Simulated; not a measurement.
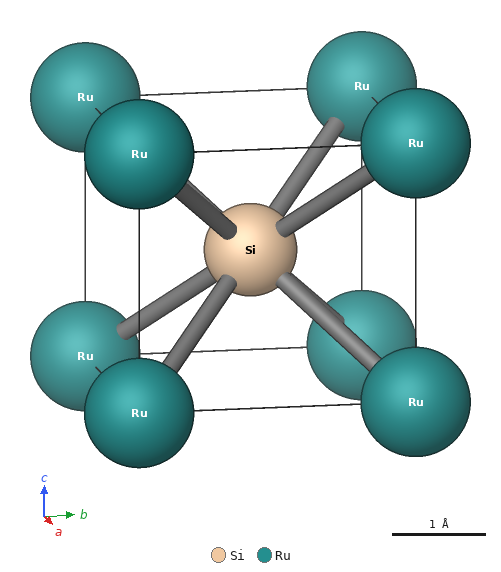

Starting structure of solid SiRu (set up in P4/mmm). The picture is a ball-and-stick view of the cell of the calculation, seen slightly off an axis.

Case: biaxial strain in the a-b plane of +4.0 %; c and atoms relaxed.

Computed with an electronic-structure code, DFT PBE, scalar-relativistic, plane waves, PAW.

Input file:
```yaml
crystal:
  lattice:
    - [3.0534085181, 0.0, 0.0]
    - [0.0, 3.0534085181, 0.0]
    - [0.0, 0.0, 2.8655064554]
  atoms:
    - { symbol: Si, position: [0.5, 0.5, 0.5] }
    - { symbol: Ru, position: [0.0, 0.0, 0.0] }
basis:
  ecutwfc: 420
kpoints:
  mp_grid: { grid: [18, 18, 18] }
hamiltonian:
  xc: pbe
scf:
  occupations: { method: gaussian, width: 0.1 }
output:
  forces: true
  stress: true
  eigenvalues: true
  write_density: true
  write_potential: true
  elf: true
  volumetric_format: npy
relax:
  adjacent_minimum: "off"
  f_tol: 0.008
  max_steps: 40
  cell: { stress_tol: 0.015, fix: [a, b, gamma] }
```

Command:
```bash
dft run input.yaml --threads 1 --pin off --max-ram 1331MiB --backend cpu --events-out ev --progress --plain --runs-dir out
```

### What does the optimiser find from here?

No atom moves by more than 0.005 Å relative to the cell. The drawn cell changes as follows: a = b unchanged at 3.053 Å, c 2.866 → 2.884 Å (+0.6 %); the volume changes by +0.6 %. Near-neighbour distances that change, for instance: Ru2–Ru2 2.866 → 2.884 Å, Si1–Ru2 2.591 → 2.596 Å. The space group stays P4/mmm (No. 123). Over 3 accepted moves (4 points after the start) the energy falls by 0.8 meV per atom. All forces vanish by symmetry, so only the cell relaxes. The pressure goes from −11.24 to −12.63 GPa. At 1 point the geometry stayed and the basis and grid were re-selected for the new cell (energy shift of less than 0.05 meV per atom at most each time). The run took of the order of 100 core-seconds on a shared host.
